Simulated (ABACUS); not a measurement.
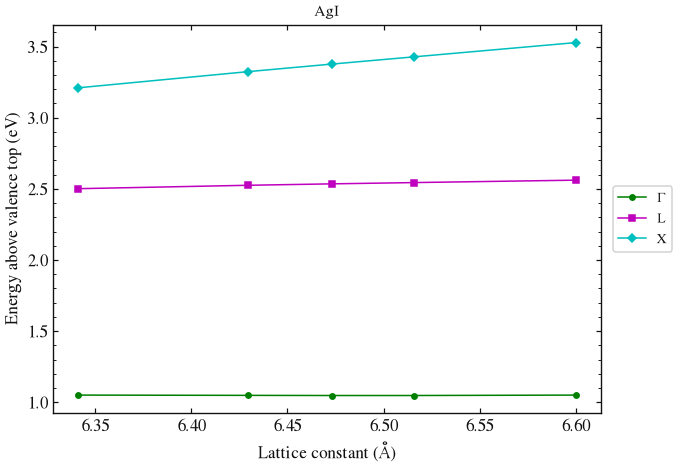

Lowest conduction level at each named k point, counted from the valence-band top at Γ.

System: zincblende AgI, space group F-43m, 2 atoms in the primitive cell. The cell is scaled uniformly. Level of theory: LDA, GBRV ultrasoft 1.5 LDA, no spin polarisation, no spin-orbit coupling, 6×6×6 k mesh, 544 eV cutoff; code ABACUS 3.10.1.

Q: How does each level move from a = 6.341 Å to a = 6.600 Å?

A: Γ stays within 0.01 eV, L rises by 0.06 eV and X rises by 0.32 eV.

Q: Which of these conduction levels is lowest, and does that change?

A: The lowest is the one at Γ, over the whole range, so among these points the gap stays direct.

Q: What are the deformation potentials dE/d ln V?

A: Straight lines against ln V have slopes of 0.0 eV at Γ, +0.5 eV at L and +2.6 eV at X.

The values:
```csv
cell,Γ (eV),L (eV),X (eV),pressure (GPa)
a = 6.341 Å,1.05,2.50,3.21,−0.4
a = 6.430 Å,1.05,2.52,3.32,−1.9
a = 6.473 Å,1.05,2.54,3.38,−2.5
a = 6.516 Å,1.05,2.54,3.43,−3.1
a = 6.600 Å,1.05,2.56,3.53,−4.0
```

Spin-orbit coupling is left out, which matters for I. LDA, GGA and most meta-GGA functionals understate gaps.

Wall-clock times with 2 atoms in the input: LDA equation of state (4 runs), 56 to 63 s each; LDA band structure, 64 s. They ran on 4 MPI ranks of AMD EPYC 7571. Each time covers all that its run computed. The hosts were shared with other jobs.
